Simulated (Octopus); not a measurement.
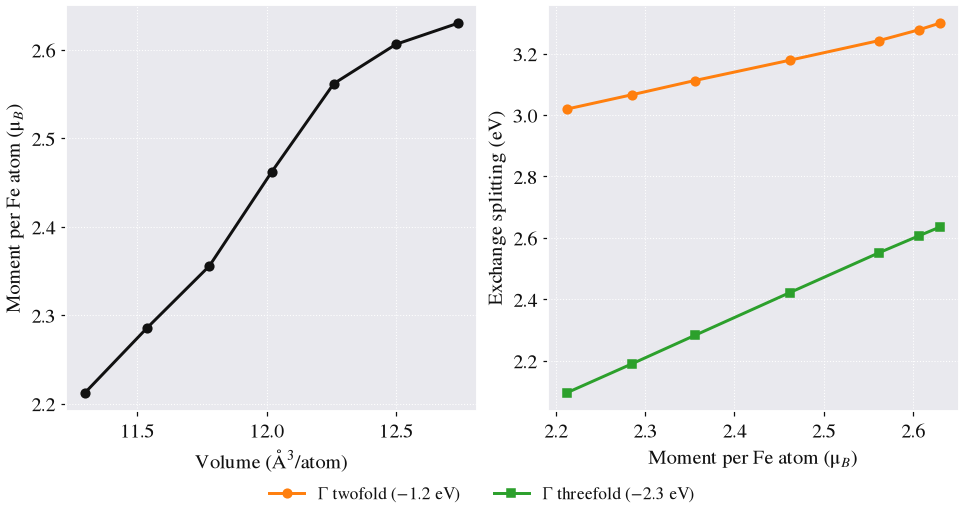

Left: net moment of the cell per Fe atom against volume. Right: exchange splitting (minority less majority energy of one level, in eV) against that moment. Levels are named by k point, degeneracy and the majority energy from the Fermi level at the middle volume.

System: bcc Fe, space group Im-3m, 1 atom in the primitive cell. The ferromagnetic cell is scaled at fixed shape and fractional positions; at the middle volume, cubic a = 2.886 Å. Computed with Octopus: PBE, pseudodojo_pbe (PseudoDojo 0.5, PBE), collinear spin, ferromagnetic start, no spin-orbit coupling, 13×13×13 k mesh, Fermi-Dirac smearing of 0.05 eV.

Question: How do moment and exchange splitting change with volume, and how are they related?

Answer: The moment grows from 2.21 to 2.63 μB as the cell expands, and the splittings follow: 3.02 to 3.30 eV for Γ twofold (−1.2 eV) and 2.10 to 2.63 eV for Γ threefold (−2.3 eV). Splitting over moment is 1.25 to 1.36 and 0.95 to 1.00 eV per μB, so Δ = I·m with one constant I holds only roughly.

| volume (Å³/atom) | moment (μB per Fe) | Γ twofold (−1.2 eV) | Γ threefold (−2.3 eV) |
| --- | --- | --- | --- |
| 11.30 | 2.21 | 3.02 | 2.10 |
| 11.54 | 2.29 | 3.07 | 2.19 |
| 11.78 | 2.36 | 3.11 | 2.28 |
| 12.02 | 2.46 | 3.18 | 2.42 |
| 12.26 | 2.56 | 3.24 | 2.55 |
| 12.50 | 2.61 | 3.28 | 2.61 |
| 12.74 | 2.63 | 3.30 | 2.63 |

The k mesh is thin for a metal, so its Fermi level is uncertain.

Wall-clock times: PBE equation of state (6 runs), 6.4 to 7.2 min each on one thread of Intel Xeon 6975P-C (Granite Rapids); PBE single point, 11 min on one thread of Arm Neoverse V1. Launch command: `OMP_NUM_THREADS=1 octopus > out.log`. The times give a sense of scale, and aren't a controlled comparison. The hosts were shared with other jobs.
